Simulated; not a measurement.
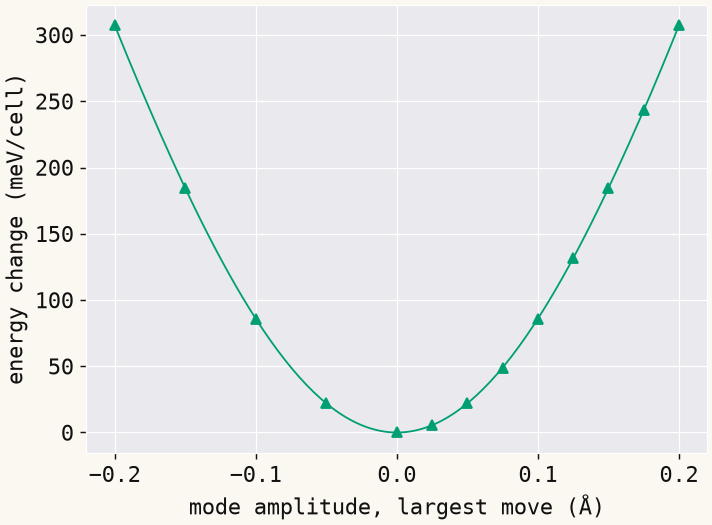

The picture above shows the energy change against mode amplitude for TiCo, space group Pm-3m (No. 221).

Starting cell:
```yaml
crystal:
  lattice:
    - [2.93850, 0.00000, 0.00000]
    - [0.00000, 2.93850, 0.00000]
    - [0.00000, 0.00000, 2.93850]
  atoms:
    - { symbol: Ti, position: [0.00000, 0.00000, 0.00000] }
    - { symbol: Co, position: [0.50000, 0.50000, 0.50000] }
```

Displacement pattern for amplitude 1 (x, y, z for each atom, in the order of the cell):
```tsv
atom	x	y	z
Ti1	0.00	1.00	0.00
Co2	0.00	-0.81	0.00
```

How it was computed, with an electronic-structure code: a normal mode of the cell frozen into a crystal at growing amplitude, by plane-wave density functional theory with PAW datasets, free energies less that of the undisturbed cell, pressure positive in compression; scalar-relativistic. Level: PBEsol, collinear spin.

```csv
setting,value
wave cutoff,420 eV
k mesh,20×20×20
occupations,Gaussian
smearing width,0.15 eV
k shift,"(0, 0, 0) (mesh steps)"
start,relaxed
```

The points at mode amplitude −0.15, −0.05, 0.1 and 0.2 follow from computed ones by symmetry.

From this curve and the settings, what does the calculation give for the force along the mode, pressure and total moment at the same points?

The force along the mode falls from 2.68 eV/Å at mode amplitude −0.200 Å to −2.68 eV/Å at 0.200 Å, and changes sign near 0.000 Å. The pressure goes from 6.500 GPa at mode amplitude −0.200 Å to 6.500 GPa at 0.200 Å, not monotonically, with a low of 0.273 GPa at 0.000 Å. The total moment goes from 0.357 μB/cell at mode amplitude −0.200 Å to 0.357 μB/cell at 0.200 Å, not monotonically, with a high of 0.680 μB/cell at 0.000 Å and a low of 0.354 μB/cell at 0.175 Å.

```csv
"mode amplitude, largest move (Å)",force along the mode (eV/Å),pressure (GPa),total moment (μB/cell)
-0.200,2.68,6.500,0.357
-0.150,2.24,3.652,0.393
-0.100,1.66,1.796,0.570
-0.050,0.87,0.668,0.658
0.000,0.00,0.273,0.680
0.025,-0.44,0.373,0.675
0.050,-0.87,0.668,0.658
0.075,-1.28,1.150,0.626
0.100,-1.66,1.796,0.570
0.125,-1.98,2.604,0.484
0.150,-2.24,3.652,0.393
0.175,-2.45,5.004,0.354
0.200,-2.68,6.500,0.357
```

Note: state may not be the lowest.

Time and hardware: 9 of the runs behind this (PBEsol single point; inputs of 2 atoms) needed 17 to 38 s of wall time each (median 34 s), on 1 to 2 threads of Intel Xeon 6975P-C (Granite Rapids). Launch command of the longest: `dft run input.yaml --threads 2 --pin off --max-ram 5120MiB --backend cpu --events-out ev --progress --plain --runs-dir out`. The hosts were shared, so the times are rough. The program was a development build.
